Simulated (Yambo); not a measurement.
System: zincblende AlAs, space group F-43m, 2 atoms in the primitive cell; cubic a = 5.661 Å. Starting point: PBEsol, PseudoDojo 0.4 FR PBEsol standard, non-collinear spin, zero start, spin-orbit coupling, 4×4×4 k mesh, 1143 eV cutoff, fixed occupations (Yambo 5.3.0). Many-body step: HF with cutoff of exchange and Vxc 84 Ry.

In PBEsol the smallest gap over these k points is 1.23 eV, with direct gaps of 1.85 eV at Γ and 3.45 eV at X.

Question: What does HF give?

Answer: Over the k points that were corrected, the smallest gap goes from 1.23 eV in PBEsol (Γ to X) to 7.64 eV in HF (Γ to X), a change of +6.41 eV (+524 %). Counted from the valence top, the lowest empty level moves by +6.59 eV at Γ and +6.41 eV at X: a spread of 0.18 eV on a mean of 6.50 eV, so one scissor shift describes this level well. The top filled level also moves against the valence top, by −0.68 eV at X.

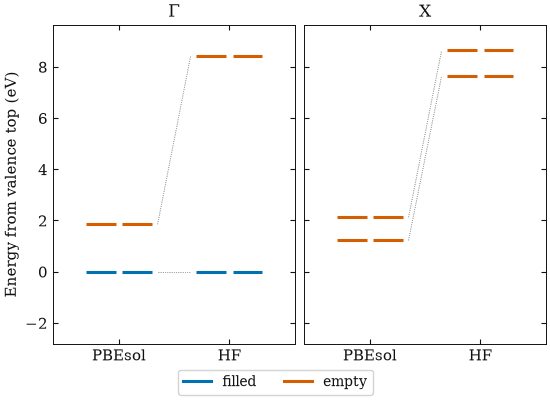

Levels at Γ and X in PBEsol and in HF, each set counted from its own valence top; each bar is one spinor state. Only the states that were corrected are drawn, so degenerate partners can be missing.

```csv
k point,PBEsol direct gap (eV),HF direct gap (eV)
Γ,1.85,8.44
X,3.45,10.54
```

Hartree-Fock has no screening and overstates gaps by far. The k mesh is coarse (spacing up to 0.48 Å⁻¹), so the values aren't converged. The potentials hold a filled d shell without the s and p states of that shell, which can shift GW gaps by tenths of an eV, either way.

Timing: the Yambo run behind this (2 atoms in its input) needed 7.6 s on one thread of Intel Xeon 6975P-C (Granite Rapids). The host was shared with other jobs. The ground-state run before it isn't counted.
